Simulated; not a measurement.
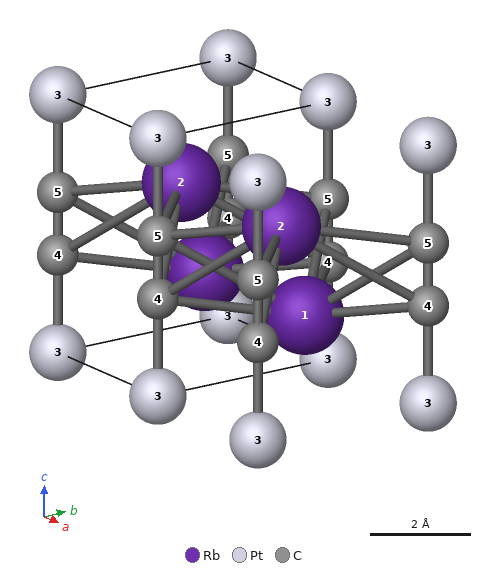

Starting structure of solid Rb₂PtC₂ (set up in P-3m1). Style: ball-and-stick. Shown: the cell of the calculation, repeated 2 × 1 × 1 with one cell outlined, slightly off an axis.

Case: relaxed again under DFT PBE+D3(BJ), scalar-relativistic, plane waves, PAW.

The calculation used an electronic-structure code, DFT PBE+D3(BJ), scalar-relativistic, plane waves, PAW.

The input:
```yaml
crystal:
  lattice:
    - [5.4723316094, 0.0, 0.0]
    - [-2.7361658047, 4.7391781917, 0.0]
    - [0.0, 0.0, 5.2366469939]
  atoms:
    - { symbol: Rb, position: [0.3333333333, 0.6666666667, 0.2748947028] }
    - { symbol: Rb, position: [0.6666666667, 0.3333333333, 0.7251052972] }
    - { symbol: Pt, position: [0.0, 0.0, 0.0] }
    - { symbol: C, position: [0.0, 0.0, 0.378260127] }
    - { symbol: C, position: [0.0, 0.0, 0.621739873] }
basis:
  ecutwfc: 420
kpoints:
  mp_grid: { grid: [6, 6, 6] }
hamiltonian:
  xc: pbe
  dispersion: d3bj
scf:
  occupations: { method: gaussian, width: 0.02 }
output:
  forces: true
  stress: true
  eigenvalues: true
  write_density: true
  write_potential: true
  elf: true
  volumetric_format: npy
relax:
  adjacent_minimum: "off"
  f_tol: 0.005
  max_steps: 50
  cell: { stress_tol: 0.05 }
```

Launched with:
```bash
dft run input.yaml --threads 1 --pin off --max-ram 2560MiB --backend cpu --events-out ev --progress --plain --runs-dir out
```

Q: Where does the relaxation end?

A: The energy falls by 4.2 meV per atom in 3 accepted moves (4 points after the start). The largest force component goes from 0.0052 to 0.00047 eV/Å. The pressure goes from −1.11 to −0.02 GPa. The SCF was repeated once at an unchanged geometry on a basis and grid sized afresh for the cell, which shifted the energy by 0.5 meV per atom at most. The largest moves relative to the cell, 0.019 Å, are those of Rb1 and Rb2. Rb1 goes along +c. C and Pt stay in place. The drawn cell changes as follows: a = b 5.472 → 5.363 Å (−2.0 %), c 5.237 → 5.221 Å (−0.3 %); the volume changes by −4.2 %. Near-neighbour distances that change, for instance: Rb1–C5 3.644 → 3.578 Å, Rb1–C4 3.205 → 3.140 Å, Rb1–Pt3 3.472 → 3.421 Å, Pt3–C4 1.981 → 1.975 Å. The space group stays P-3m1 (No. 164).

Step by step:

```tsv
step	E − E(0), meV/atom	largest force component, eV/Å	pressure, GPa	volume, Å³/atom	note
0	0.00	0.0052	-1.11	27.162	
1	-4.26	0.0682	-0.24	26.285	
2	-4.71	0.0191	0.01	25.989	
3	-4.70	0.0020	0.00	26.014	
4	-4.18	0.0005	-0.02	26.014	same geometry, new basis
```

After the run, drawn alike:

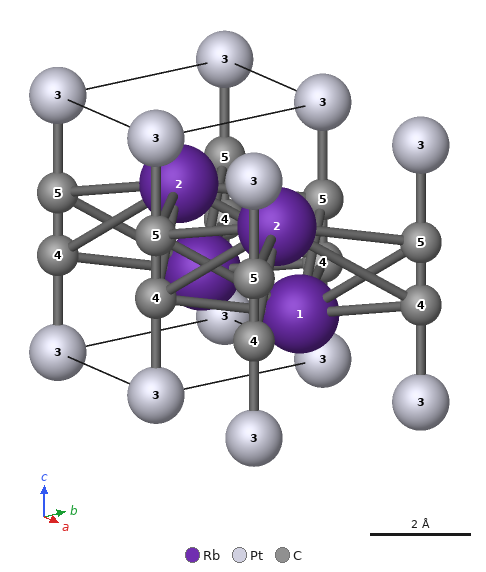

The PBE+D3(BJ) cell relaxation behind this (5 atoms in its input) took 38 s of wall time on one thread of Arm Neoverse V2. The host was shared with other jobs. The program was a development build.
